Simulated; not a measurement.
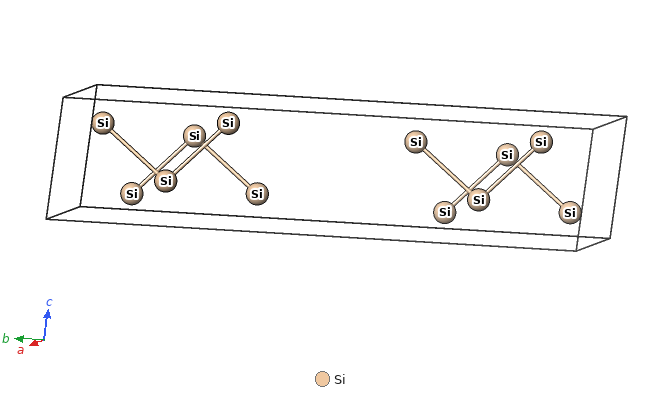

A ball-and-stick rendering, viewed from a general direction. The conventional unit cell is outlined; an atom on or near a face, edge or corner is repeated at each equivalent position.

Bond cut-offs: Si–Si up to 2.58 Å (cut-off distances).

Q: Determine the atoms per cell.

A: 8 (silicon), counting shared atoms by their share.

Q: State the lattice type.

A: Primitive monoclinic.

Q: Give the space group.

A: P2/c (No. 13), with Si on 2f, Si on 2e, Si on 2f and Si on 2e.

Q: Is the bonded network molecular, chain-like, layered or three-dimensional?

A: The contacts within bonding distance build Si layers parallel to (010).

It goes back to a structure listed in the Materials Project. The crystal was then opened or pressed together across a cut. An electronic-structure calculation with the program was run on it.

Cost: the r2SCAN single point behind this (8 atoms in its input) took 85 s on 2 threads of Intel Xeon Platinum 8488C (Sapphire Rapids), with a peak memory of 2.3 GiB. The host was shared with other jobs. The program was a development build.
